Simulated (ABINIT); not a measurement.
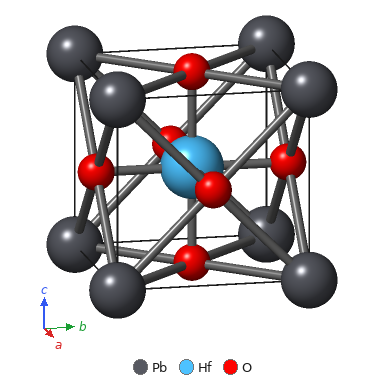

System: HfPbO₃, space group Pm-3m (No. 221). The picture shows the cell.

Structure:
```xyz
5
Lattice="4.1555 0.0000 0.0000 0.0000 4.1555 0.0000 0.0000 0.0000 4.1555" Properties=species:S:1:pos:R:3 pbc="T T T"
Pb    0.0000    0.0000    0.0000
Hf    2.0777    2.0777    2.0777
O     2.0777    2.0777    0.0000
O     2.0777    0.0000    2.0777
O     0.0000    2.0777    2.0777
```

Computed with ABINIT 10.8.3: Born effective charges by linear response at the zone centre, in units of the proton charge, Cartesian axes of the given cell; plane-wave DFT, no spin polarisation. Level: PBEsol.

| setting | value |
| --- | --- |
| k mesh | 6×6×6 |
| occupations | fixed |
| potentials | PseudoDojo NC SR PBEsol v0.4.1 standard |
| wave cutoff | 979.6 eV |
| program settings | cutoff over hint 0.86 |

What does the calculation give for the mean Born effective charge of each atom? The cases: Pb; Hf; O 1; O 2; O 3.

The largest in size is that of Hf, 5.65 e, and the charges add up to 0.00 e. O 1, O 2 and O 3 are equally anisotropic; for O 1: its diagonal components run from −4.60 to −2.47 e. The Born charge xx, in e, is 3.894 for Pb, 5.654 for Hf, −2.472 for O 1, −2.472 for O 2 and −4.603 for O 3. The Born charge zz, in e, is 3.894 for Pb, 5.654 for Hf, −4.603 for O 1, −2.472 for O 2 and −2.472 for O 3.

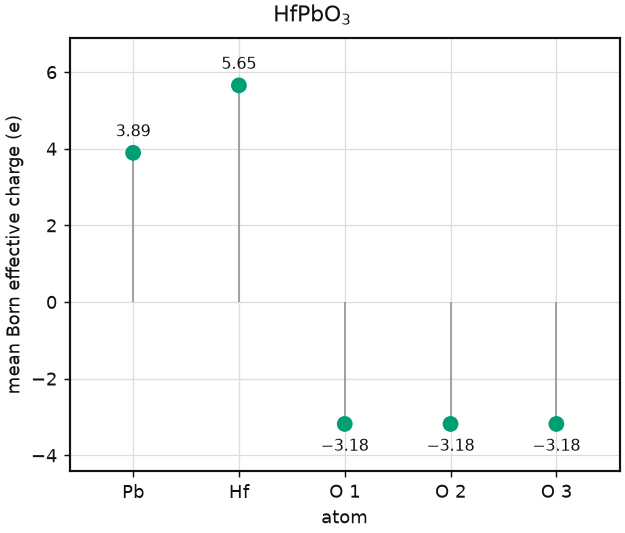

Keep in mind: cell stressed by over 3 GPa; cutoff too low for stress; shifted mesh, misses the zone centre; spin-orbit coupling left out, heavy elements.

Time and hardware: the ABINIT run behind this (5 atoms in its input) took 8.1 min on 4 MPI ranks of Intel Xeon 6975P-C (Granite Rapids). The host was shared, so the time is rough.
